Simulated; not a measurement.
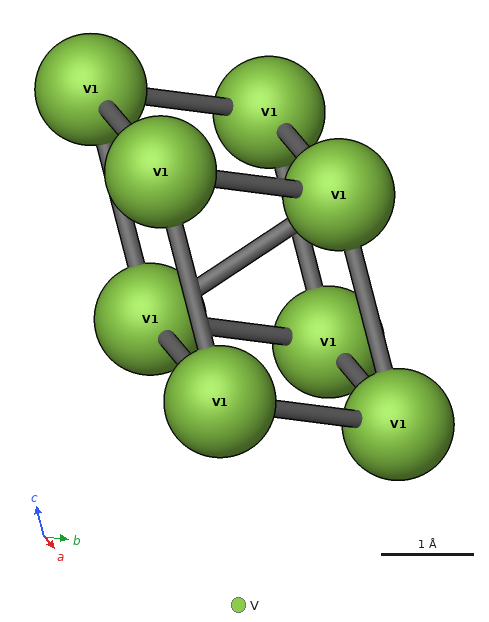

Figure 1. The structure (ball-and-stick view of the cell of the calculation, seen at an oblique angle; atoms are numbered from 1 in the order of the input). An atom can appear more than once, as a periodic image.

**Two runs on V**

System: V (Im-3m, 1 atom in the cell).
Method of the first run: DFT LDA, scalar-relativistic, plane waves, PAW, no spin polarisation.

The structure derives from an entry of the Crystallography Open Database. Text and figures count atoms from 1; the logs count them from 0 in places.

## Input, the first run
```yaml
crystal:
  lattice:
    - [-1.4986106527, 1.4986106527, 1.4986106527]
    - [1.4986106527, -1.4986106527, 1.4986106527]
    - [1.4986106527, 1.4986106527, -1.4986106527]
  atoms:
    - { symbol: V, position: [0.0, 0.0, 0.0] }
basis:
  ecutwfc: 420
kpoints:
  mp_grid: { grid: [20, 20, 20] }
  band_path:
    path:
      - [[0.0, 0.0, 0.0], [0.5, -0.5, 0.5], [0.0, 0.0, 0.5], [0.0, 0.0, 0.0], [0.25, 0.25, 0.25], [0.5, -0.5, 0.5]]
      - [[0.25, 0.25, 0.25], [0.0, 0.0, 0.5]]
    npoints: 14
hamiltonian:
  xc: lda
scf:
  occupations: { method: gaussian, width: 0.1 }
  n_extra_bands: 6
output:
  forces: true
  stress: true
  eigenvalues: true
  populations: true
  dos: { projected: true, de: 0.02, nscf_kmesh: { grid: [30, 30, 30] } }
  bader: true
  write_density: true
  write_potential: true
  elf: true
  volumetric_format: npy
```

Launched with:
```bash
dft run input.yaml --threads 1 --pin off --max-ram 2560MiB --backend cpu --events-out ev --progress --plain --runs-dir out
```

Hardware: 1 thread of Arm Neoverse V2, 24 GiB of memory available, shared host.

## Output, shortened to warnings, some set-up lines, iterations and results (the first run)
```
Basis set: ecut = 420 eV, 249 PW (Γ)
Symmetry: 48 space group operations
k-points: 256 of 8000
Initial density: superposition of atomic densities (neutral atoms: chi_scale 0, normalization atom), corrected by the library's trained network
[...]
SCF iter   1: F=—  HF=-2860.421565 eV  |F-HF|=—  |Δ(HF+E_count)|=         —  Δρ=8.02e-3  dr2=2.41e-3  ethr=1.77e-3  ⟨swp⟩=4.5  Hψ=16054  notcnv=0
SCF iter   2: F=—  HF=-2860.421151 eV  |F-HF|=—  |Δ(HF+E_count)|=   4.14e-4  Δρ=3.39e-3  dr2=5.36e-4  ethr=1.85e-5  ⟨swp⟩=1.1  Hψ=5481  notcnv=0
SCF iter   3: F=—  HF=-2860.421094 eV  |F-HF|=—  |Δ(HF+E_count)|=   5.64e-5  Δρ=1.82e-3  dr2=1.54e-4  ethr=4.12e-6  ⟨swp⟩=2.5  Hψ=4043  notcnv=0
SCF iter   4: F=—  HF=-2860.421063 eV  |F-HF|=—  |Δ(HF+E_count)|=   3.13e-5  Δρ=6.13e-5  dr2=1.05e-7  ethr=1.19e-6  ⟨swp⟩=2.5  Hψ=4563  notcnv=0
SCF iter   5: F=—  HF=-2860.421062 eV  |F-HF|=—  |Δ(HF+E_count)|=   1.52e-6  Δρ=1.14e-5  dr2=4.39e-9  ethr=8.06e-10  ⟨swp⟩=1.6  Hψ=3217  notcnv=0
SCF iter   6: F=-2860.421062 eV  HF=-2860.421062 eV  |F-HF|=2.96e-11  |Δ(HF+E_count)|=  7.48e-10  Δρ=8.54e-7  dr2=4.15e-11  ethr=3.38e-11  ⟨swp⟩=5.3  Hψ=15580  notcnv=0
SCF 1 converged in 6 iterations: F = -2860.421062 eV  dr2 = 4.15e-11
NSCF: frozen V_eff on 86 k-points
NSCF: frozen V_eff on 752 k-points
SCF converged after 6 iterations
Free energy (F): -2860.421062 eV
Harris-Foulkes:  -2860.421062 eV  (|F-HF|=2.96e-11)
Internal energy: -2860.412172 eV  (E = F + TS)
E sigma→0 (E₀):  -2860.416617 eV
Entropy (-TS):   -0.008890 eV (-8.890 meV/atom)
Fermi energy:    16.199756 eV
--- Per-component energies (eV) ---
  E_band       = -145.663605
  E_kinetic    = 336.152140
  E_local      = -898.039404  (includes V_loc(G=0)·N_el)
  E_nonlocal   = -40.822109
  E_hartree    = 410.199818
  E_xc         = -129.339853
  E_vxc        = -164.887147  (∫ρ·V_xc dr)
  E_paw        = -1061.503984  (= ΣΔE_a)
  E_vpaw       = -198.466717  (= ΣTr[D̂ρ^β])
  E_aug_tail   = 0.000237  (compensation charges beyond the density's cutoff)
  E_ewald      = -1477.405166
  E_core_change = 0.346150  (= ΣΔE_core)
  E_smearing   = -0.008890  (= −TS)
  E_closure    = 0.000000  (closes the sum)
  Σ components = -2860.421062   (vs F -2860.421062, Δ=0.00e0)
--- Forces (eV/Å), atoms counted from 1 ---
  atom   1  V      0.00000000    -0.00000000     0.00000000
  max |Σ_I F_I| component: 1.31e-31 eV/Å
--- Stress (GPa, compression-positive) ---
      -13.131946      -0.000000       0.000000
        0.000000     -13.131946      -0.000000
        0.000000       0.000000     -13.131946
  P = ⅓ Tr σ = -13.1319 GPa (-131.319 kbar)
--- Löwdin populations: 1 site ---
  site symbol       q [e]
     0      V     12.8716
  spilling = 0.009876 (of n_electrons = 13.000000)
--- Bader charges: 1 site ---
  site symbol  charge [e]  shift [e]
     0      V      0.0000     0.0000
  estimated error of the sums over rays = 3.3e-7 e
```

The second run used a changed input.

## The two runs side by side

```tsv
quantity	the first run	the second run
outcome	converged	converged
free energy per atom (eV)	−2860.4211	−2912.4158
energy per atom, smearing taken to zero (eV)	−2860.4166	−2912.4114
gap on the mesh (eV)	0.00	0.00
pressure (GPa)	−13.13	−0.04
largest force (eV/Å)	0.000	0.000
SCF iterations	6	6
irreducible k-points	256	256
plane waves at Γ	249	249
wall time (shared host)	13 s	13 s
```

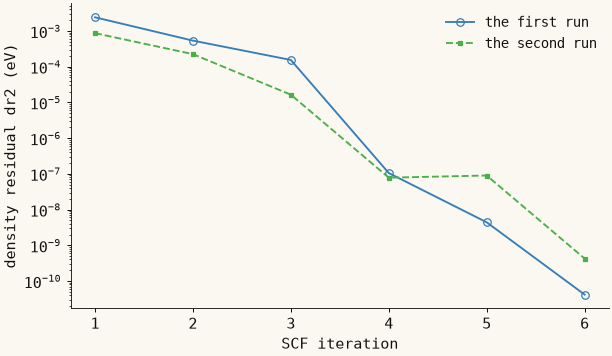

Figure 2. Convergence of the two runs: density residual dr2 against the SCF iteration. The first run takes 6 iterations in all, and the second run takes 6.

What was changed in the input?

The change (lines with − go, lines with + come):
```diff
-  xc: lda
+  xc: pbe
```

The total energies belong to different methods, so their difference says nothing on which is more stable or more accurate. The pressure goes from −13.13 to −0.04 GPa. The functional changes from LDA to PBE. Along LDA, PBEsol, PBE and RPBE the binding weakens and the preferred volume grows, so the same cell is under more pressure with the later ones. The number of SCF iterations is the same.

## Output, shortened to warnings, some set-up lines, iterations and results (the second run)
```
Basis set: ecut = 420 eV, 249 PW (Γ), exchange–correlation on 36×36×36 points (8 copies of the dense FFT grid, shifted against one another)
Symmetry: 48 space group operations
k-points: 256 of 8000
Initial density: superposition of atomic densities (neutral atoms: chi_scale 0, normalization atom), corrected by the library's trained network
[...]
SCF iter   1: F=—  HF=-2912.415730 eV  |F-HF|=—  |Δ(HF+E_count)|=         —  Δρ=4.91e-3  dr2=8.68e-4  ethr=1.77e-3  ⟨swp⟩=4.3  Hψ=15935  notcnv=0
SCF iter   2: F=—  HF=-2912.415745 eV  |F-HF|=—  |Δ(HF+E_count)|=   1.43e-5  Δρ=2.48e-3  dr2=2.24e-4  ethr=6.68e-6  ⟨swp⟩=1.0  Hψ=5376  notcnv=0
SCF iter   3: F=—  HF=-2912.415802 eV  |F-HF|=—  |Δ(HF+E_count)|=   5.75e-5  Δρ=4.12e-4  dr2=1.64e-5  ethr=1.72e-6  ⟨swp⟩=1.8  Hψ=3558  notcnv=0
SCF iter   4: F=—  HF=-2912.415794 eV  |F-HF|=—  |Δ(HF+E_count)|=   8.47e-6  Δρ=3.81e-5  dr2=7.81e-8  ethr=1.26e-7  ⟨swp⟩=2.8  Hψ=4517  notcnv=0
SCF iter   5: F=-2912.415794 eV  HF=-2912.415794 eV  |F-HF|=7.91e-8  |Δ(HF+E_count)|=   2.88e-8  Δρ=3.15e-5  dr2=8.97e-8  ethr=6.01e-10  ⟨swp⟩=2.0  Hψ=4610  notcnv=0
SCF iter   6: F=-2912.415794 eV  HF=-2912.415794 eV  |F-HF|=3.07e-10  |Δ(HF+E_count)|=   2.70e-8  Δρ=2.58e-6  dr2=4.24e-10  ethr=6.01e-10  ⟨swp⟩=6.0  Hψ=17126  notcnv=0
SCF 1 converged in 6 iterations: F = -2912.415794 eV  dr2 = 4.24e-10
NSCF: frozen V_eff on 86 k-points
NSCF: frozen V_eff on 752 k-points
SCF converged after 6 iterations
Free energy (F): -2912.415794 eV
Harris-Foulkes:  -2912.415794 eV  (|F-HF|=3.07e-10)
Internal energy: -2912.407043 eV  (E = F + TS)
E sigma→0 (E₀):  -2912.411418 eV
Entropy (-TS):   -0.008750 eV (-8.750 meV/atom)
Fermi energy:    16.538186 eV
--- Per-component energies (eV) ---
  E_band       = -144.302905
  E_kinetic    = 336.458332
  E_local      = -893.268619  (includes V_loc(G=0)·N_el)
  E_nonlocal   = -45.630657
  E_hartree    = 410.671749
  E_xc         = -130.534685
  E_vxc        = -165.493461  (∫ρ·V_xc dr)
  E_paw        = -1112.698251  (= ΣΔE_a)
  E_vpaw       = -197.711497  (= ΣTr[D̂ρ^β])
  E_aug_tail   = 0.000254  (compensation charges beyond the density's cutoff)
  E_ewald      = -1477.405166
  E_smearing   = -0.008750  (= −TS)
  E_closure    = 0.000000  (closes the sum)
  Σ components = -2912.415794   (vs F -2912.415794, Δ=0.00e0)
--- Forces (eV/Å), atoms counted from 1 ---
  atom   1  V     -0.00000000    -0.00000000    -0.00000000
  max |Σ_I F_I| component: 1.18e-32 eV/Å
--- Stress (GPa, compression-positive) ---
       -0.037683       0.000000       0.000000
        0.000000      -0.037683      -0.000000
        0.000000      -0.000000      -0.037683
  P = ⅓ Tr σ = -0.0377 GPa (-0.377 kbar)
--- Löwdin populations: 1 site ---
  site symbol       q [e]
     0      V     12.8654
  spilling = 0.010358 (of n_electrons = 13.000000)
--- Bader charges: 1 site ---
  site symbol  charge [e]  shift [e]
     0      V      0.0000     0.0000
  estimated error of the sums over rays = 3.7e-7 e
```

For both runs: The run has no spin polarisation, so a magnetic state may lie lower. For the first run: The cell is under a tension of 13.1 GPa at this level, so it is not at its volume of zero pressure.
